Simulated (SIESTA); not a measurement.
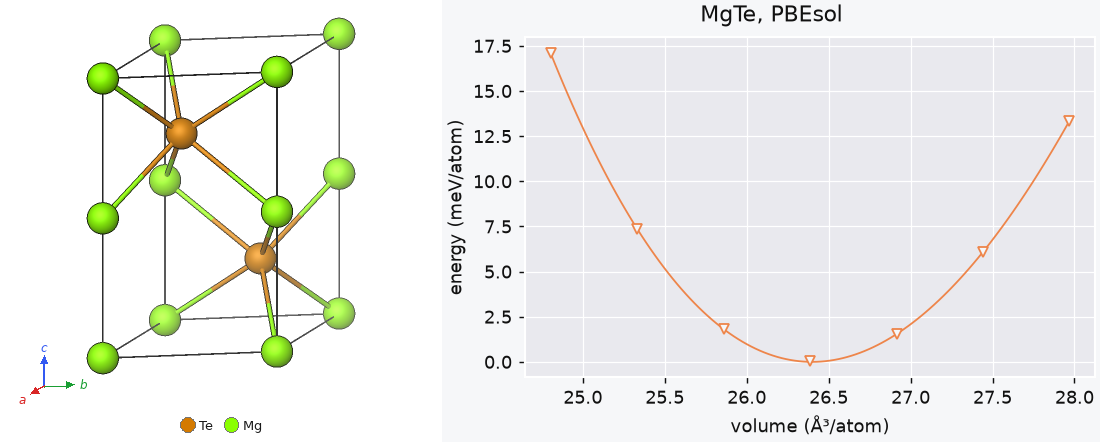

The plot gives the computed energy against volume for MgTe, space group P6_3/mmc (No. 194). The conventional cell is drawn beside the plot.

Starting cell:
```cif
data_structure
_symmetry_space_group_name_H-M 'P 1'
_symmetry_Int_Tables_number 1
_cell_length_a 4.2143
_cell_length_b 4.2143
_cell_length_c 6.8621
_cell_angle_alpha 90.000
_cell_angle_beta 90.000
_cell_angle_gamma 120.000
_cell_volume 105.55
loop_
_atom_site_label
_atom_site_type_symbol
_atom_site_fract_x
_atom_site_fract_y
_atom_site_fract_z
_atom_site_occupancy
Te1 Te 0.66667 0.33333 0.75000 1
Te2 Te 0.33333 0.66667 0.25000 1
Mg1 Mg 0.00000 0.00000 0.00000 1
Mg2 Mg 0.00000 0.00000 0.50000 1
```

Method: DFT in numerical atomic orbitals with pseudopotentials, no spin polarisation; energies at scaled volumes of the given cell, shape and fractions fixed, counted from the fit's minimum, third-order Birch-Murnaghan fit (SIESTA 5.4.2). Level: PBEsol.

```
         setting                                                                     value
          k mesh                                                                     7×7×4
     occupations                                                               Fermi–Dirac
  smearing width                                                                   0.05 eV
      potentials  PseudoDojo 0.4 standard, converted to PSML, two zetas on semicore shells
program settings                                             basis DZP, mesh cutoff 800 Ry
```

This calculation gives: equilibrium volume 26.40 Å³/atom and bulk modulus 50.8 GPa.

Now the level changes from PBEsol to LDA. What happens?

The equilibrium volume falls from 26.40 to 25.70 Å³/atom (−2.7 %) and the bulk modulus rises from 50.8 to 53.7 GPa (+5.7 %).

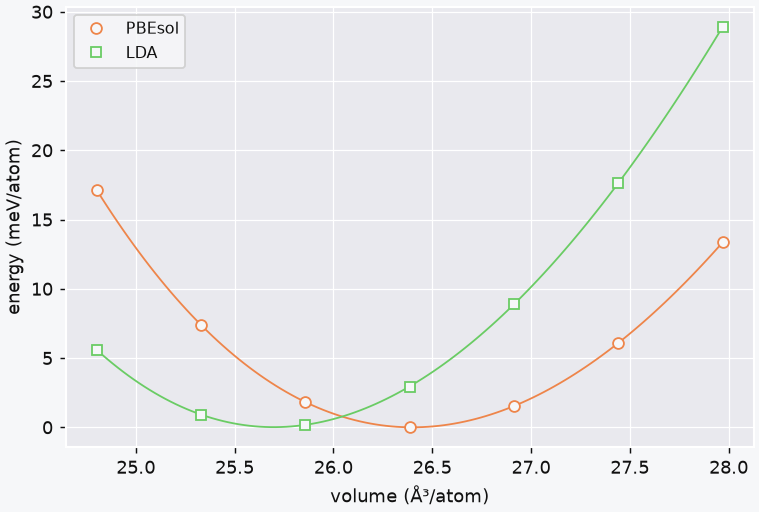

The two results together.

For both, limits of the calculation: mulliken charges of long orbitals; the atomic fractions, and in a volume scan the shape, are frozen while scaling, which makes layered, chain and framework solids too stiff.

V0 and the bulk modulus come from third-order Birch–Murnaghan fits.

Wall-clock times with 4 atoms in the input: LDA single point (7 runs), 35 to 44 s each; PBEsol single point (7 runs), 34 to 45 s each; LDA equation of state, 4.4 min; PBEsol equation of state, 4.6 min. They ran on one thread of Intel Xeon 6975P-C (Granite Rapids). Each time covers all that its run computed. The hosts were shared with other jobs.
